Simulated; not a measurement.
**Run report: C10F, single-point calculation (part 4 of 4)**

The same run, continued: C10F (slab, 11 atoms in the cell); DFT LDA, scalar-relativistic, plane waves, PAW, PAW set soft_1, spin-polarised; cutoff 420 eV, 8×7×1 k-mesh, Gaussian smearing of 0.05 eV, collinear spins. The structure derives from an entry of the Crystallography Open Database.

Geometry of the input (Å; fractional positions):
```
3.6008  0.0000  0.0000
-1.6597  3.8954  0.0000
0.0000  0.0000  21.7917
C  0.5002  0.3334  0.1836
C  0.4998  0.6666  0.1836
C  0.5002  0.8334  0.2396
C  0.4998  0.1666  0.2396
C  0.5001  0.3353  0.2957
C  0.4999  0.6647  0.2957
C  0.5001  0.8367  0.3520
C  0.4999  0.1633  0.3520
C  0.5004  0.3543  0.4034
C  0.4996  0.6457  0.4034
F  0.8337  0.3543  0.5452
```

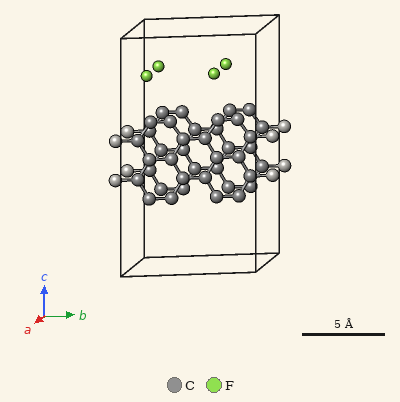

**Figure 1.** The structure as given in the input (ball-and-stick view of the 2 × 2 repeat of the cell, with the vacuum cut short, seen slightly off an axis; neighbours outside the cell are drawn fainter). An atom can appear more than once, as a periodic image.

**Output, continued**
```
  k-point 0 ↑: bands = ["-23.8172", "-22.6945", "-20.8423", "-18.0334", "-17.1399", "-16.6049", "-15.8366", "-15.4552", "-12.8579", "-12.5738", "-12.5667", "-10.3813", "-9.6420", "-9.0232", "-8.8601", "-7.8691", "-5.7538", "-5.6786", "-5.6305", "-5.5526", "-5.4807", "-5.2961", "-5.0957", "-3.4420", "-3.2557", "-2.7912", "-2.3981", "-1.2077", "-0.1199", "1.2029", "2.0847", "3.1458", "3.6382", "3.9752", "4.2924"]
  k-point 1 ↑: bands = ["-23.8163", "-22.5677", "-20.7230", "-18.3932", "-17.8594", "-16.8020", "-15.3051", "-14.7359", "-13.5867", "-12.4398", "-11.6609", "-10.6314", "-9.5590", "-9.0438", "-8.8248", "-7.7956", "-6.1897", "-5.8391", "-5.6465", "-5.6142", "-5.5000", "-5.3210", "-5.1008", "-4.5397", "-3.0239", "-2.0441", "-1.5932", "-1.4865", "-0.1890", "1.4626", "2.2792", "3.2645", "3.5214", "4.1707", "4.5061"]
  k-point 2 ↑: bands = ["-23.8142", "-22.1900", "-20.3785", "-19.6033", "-17.9910", "-17.5294", "-14.6662", "-14.2653", "-13.4857", "-11.5270", "-11.3129", "-10.7958", "-9.3287", "-9.2988", "-8.8783", "-7.5730", "-7.2223", "-5.9466", "-5.7161", "-5.6402", "-5.5572", "-5.4777", "-5.2276", "-5.1030", "-3.6199", "-2.1085", "-0.8452", "-0.3975", "0.1868", "2.2211", "2.6566", "2.8629", "4.2157", "4.7519", "5.0623"]
  k-point 28 ↓: bands = ["-22.4217", "-21.3825", "-20.5906", "-19.6048", "-18.7722", "-17.1364", "-15.1565", "-13.8476", "-12.0571", "-11.7601", "-10.7478", "-10.4391", "-10.0547", "-10.0239", "-9.1889", "-8.8274", "-8.2300", "-7.1634", "-6.1962", "-5.6948", "-5.0104", "-4.3320", "-4.1979", "-4.1475", "-3.9409", "-2.3619", "-1.3557", "-0.2151", "1.4383", "2.3294", "4.0395", "4.9915", "5.1130", "5.3971", "5.8583"]
--- Löwdin populations: 11 sites ---
  site symbol       q [e]    m [muB]
     0      C      3.9652     0.0232
     1      C      3.9640     0.0626
     2      C      3.9407     0.0012
     3      C      3.9407     0.0044
     4      C      3.9835    -0.0005
     5      C      3.9835     0.0011
     6      C      3.9386     0.0004
     7      C      3.9385    -0.0006
     8      C      3.8721     0.0042
     9      C      3.8762    -0.0064
    10      F      7.1502     0.8372
  spilling = 0.009509 (of n_electrons = 47.000000)
```

**File populations.tsv**
```
# site	symbol	l	j	q_up	q_dn
# orbitals = lowdin
# n_electrons = 47.000000
# spilling = 0.009509
0	C	0_2S	-	0.530222	0.523906
0	C	1_2P	-	1.464020	1.447099
1	C	0_2S	-	0.533320	0.520803
1	C	1_2P	-	1.479939	1.429891
2	C	0_2S	-	0.447246	0.446400
2	C	1_2P	-	1.523711	1.523363
3	C	0_2S	-	0.447530	0.445904
3	C	1_2P	-	1.524976	1.522252
4	C	0_2S	-	0.448826	0.448905
4	C	1_2P	-	1.542626	1.543097
5	C	0_2S	-	0.448953	0.448920
5	C	1_2P	-	1.543307	1.542272
6	C	0_2S	-	0.439148	0.438678
6	C	1_2P	-	1.530337	1.530452
7	C	0_2S	-	0.439075	0.439027
7	C	1_2P	-	1.529871	1.530528
8	C	0_2S	-	0.477104	0.476166
8	C	1_2P	-	1.461042	1.457813
9	C	0_2S	-	0.476883	0.477782
9	C	1_2P	-	1.458006	1.463509
10	F	0_2S	-	0.999707	0.999356
10	F	1_2P	-	2.993998	2.157129
```

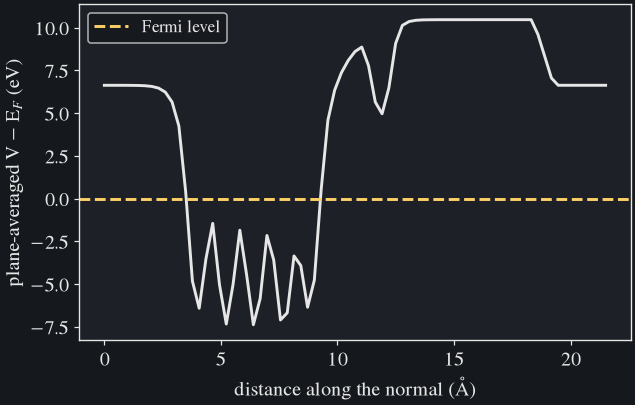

**Figure 2.** Plane average of the electrostatic potential energy of an electron across the cell, from the Fermi level. The vacuum level lies 10.47 eV above the Fermi level on the upper side and 6.63 eV on the lower.

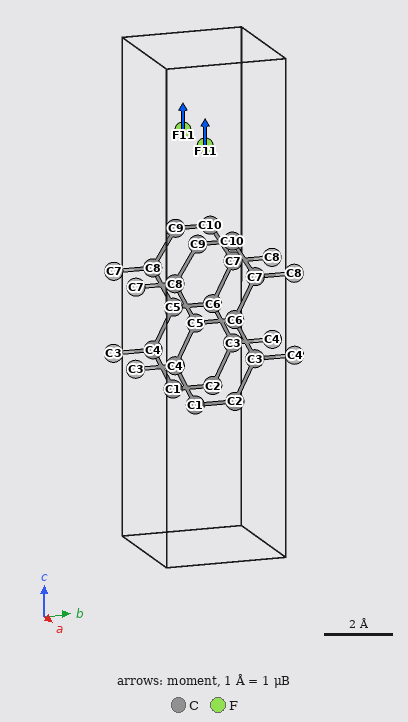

**Figure 3.** Magnetic moments of the sites as blue arrows (ball-and-stick view of the 2 × 1 repeat of the cell, with the vacuum cut short, seen slightly off an axis; neighbours outside the cell are drawn fainter; atoms are numbered from 1 in the order of the input); small moments hardly show. The run is collinear, so the axis drawn is arbitrary. Site moments: F11 (0.83 μB). They are counted near the atoms and needn't add up to the moment of the cell.

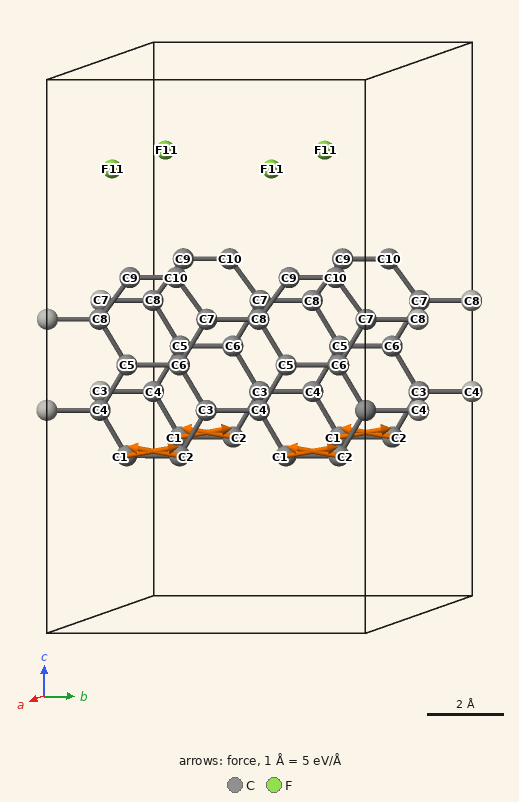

**Figure 4.** Forces on the atoms as orange arrows (ball-and-stick view of the 2 × 2 repeat of the cell, with the vacuum cut short, seen slightly off an axis; neighbours outside the cell are drawn fainter; atoms are numbered from 1 in the order of the input); the smallest are left out. The largest act on C2 (7.07 eV/Å); C1 (7.06 eV/Å). The geometry is not a stationary point of this energy.

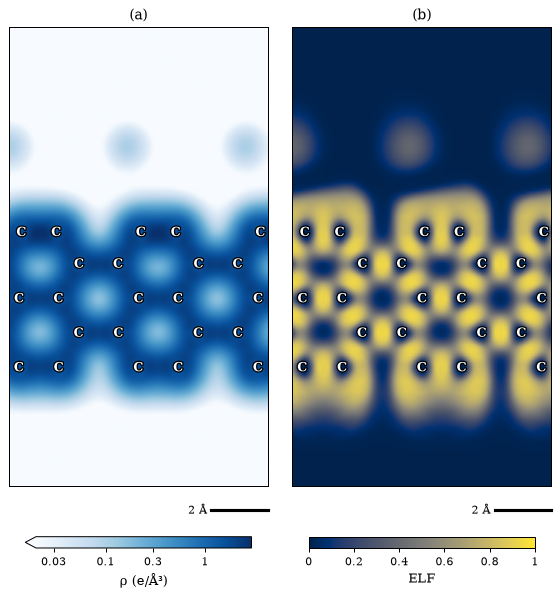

**Figure 5.** (a) valence charge density (pseudo); (b) electron localisation function on the (100) plane of the calculation cell, a cut from vacuum to vacuum. The section cuts through C sites. C–C (1.23 Å): the density is about 2.9 e/Å³ at the midpoint, a local maximum along the line; the ELF peaks at about 0.90 between the atoms (inside overlapping PAW spheres, so only a guide); a double or triple bond. C–C (1.43 Å): ρ is about 2 e/Å³ halfway; the ELF peaks at about 0.95 between the atoms, which marks a shared electron pair. The density dies away to nearly zero in the vacuum. The fields are those of the smooth PAW valence density.

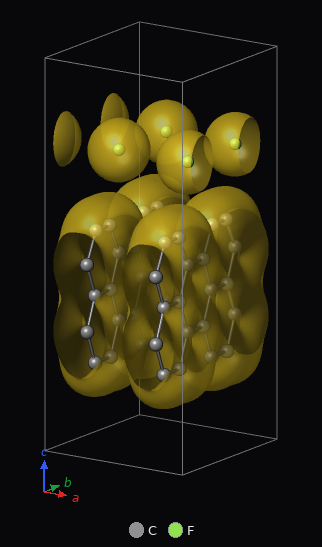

**Figure 6.** Isosurface of the valence pseudo-density at 0.1 e/Å³ (yellow), seen slightly off an axis. Sticks mark near contacts. At this value the density is joined into chains; it holds about 95 % of the electrons treated as valence. It is pinched off along the C–F (3.31 Å) contacts. On the grid the lowest density along these lines, outside the cores, is 2.9 e/Å³ (C–C, 1.23 Å), 0.03 e/Å³ (C–F, 3.31 Å), 2.1 e/Å³ (C–C, 1.38 Å) and 2 e/Å³ (C–C, 1.43 Å).

**Results in brief**

- outcome: converged
- electrons treated: 47
- free energy: −3208.9780 eV
- work function, top face: 10.47 eV
- work function, bottom face: 6.63 eV
- Fermi energy: −4.134 eV
- gap on the k-point mesh: none (metallic)
- net moment of the cell: 0.92 μB
- integrated absolute moment: 0.95 μB
- work function (upper face): 10.47 eV
- largest force (length of the vector): 7.067 eV/Å
- hardware: 1 thread of Arm Neoverse V1, 24 GiB of memory available, shared host
- wall time: 14 min
- peak memory: 1.3 GiB

**Notes**

Warnings of the run: the PAW datasets were made with another functional; no lower state was ruled out; the exchange-correlation potential is rough where the density is thin.
